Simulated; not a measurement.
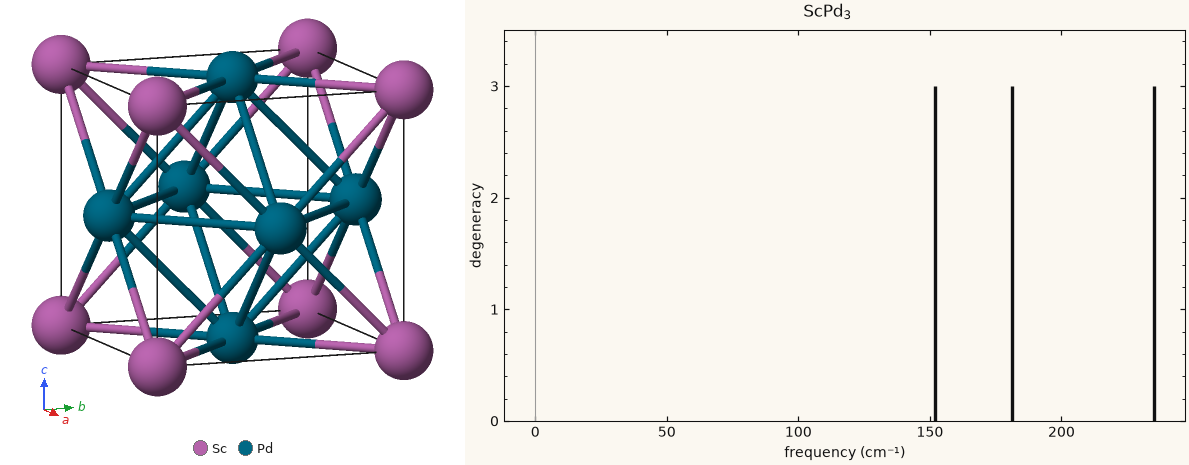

**Figure.** Zone-centre optical phonon frequencies (the three acoustic modes are left out) for ScPd₃, space group Pm-3m (No. 221). The conventional cell is drawn beside the plot.

No frequency is imaginary, so the structure is stable to these displacements (zone-boundary modes weren't tested here). The highest mode lies at 235.2 cm⁻¹. The optical modes lie at 152.0 (×3), 181.3 (×3), 235.2 (×3) cm⁻¹.

Calculation: harmonic phonon frequencies at the zone centre with atoms at rest in the given cell, without the long-range term of polar modes, the three translations left out, imaginary frequencies are negative; plane waves with PAW datasets, Γ-centred k mesh. Level: LDA, no spin polarisation.

wave cutoff 420 eV; k mesh 12×12×12; occupations Fermi–Dirac; smearing width 0.15 eV; volume relative to the relaxed cell 0.98; phonon method linear response.

Starting cell:
```cif
data_structure
_symmetry_space_group_name_H-M 'P 1'
_symmetry_Int_Tables_number 1
_cell_length_a 3.8765
_cell_length_b 3.8765
_cell_length_c 3.8765
_cell_angle_alpha 90.000
_cell_angle_beta 90.000
_cell_angle_gamma 90.000
_cell_volume 58.25
loop_
_atom_site_label
_atom_site_type_symbol
_atom_site_fract_x
_atom_site_fract_y
_atom_site_fract_z
_atom_site_occupancy
Sc1 Sc 0.00000 0.00000 0.00000 1
Pd1 Pd 0.00000 0.50000 0.50000 1
Pd2 Pd 0.50000 0.00000 0.50000 1
Pd3 Pd 0.50000 0.50000 0.00000 1
```

Note: metal sensitive to the k mesh.

Run time: the LDA phonon run behind this took 5.7 min of wall time on one thread of Arm Neoverse V1, with a peak memory of 2.2 GiB. Command: `dft run input.yaml --threads 1 --pin off --max-ram 3072MiB --backend cpu --events-out ev --progress --plain --runs-dir out`. The host was shared, so the time is rough. The program was a development build.
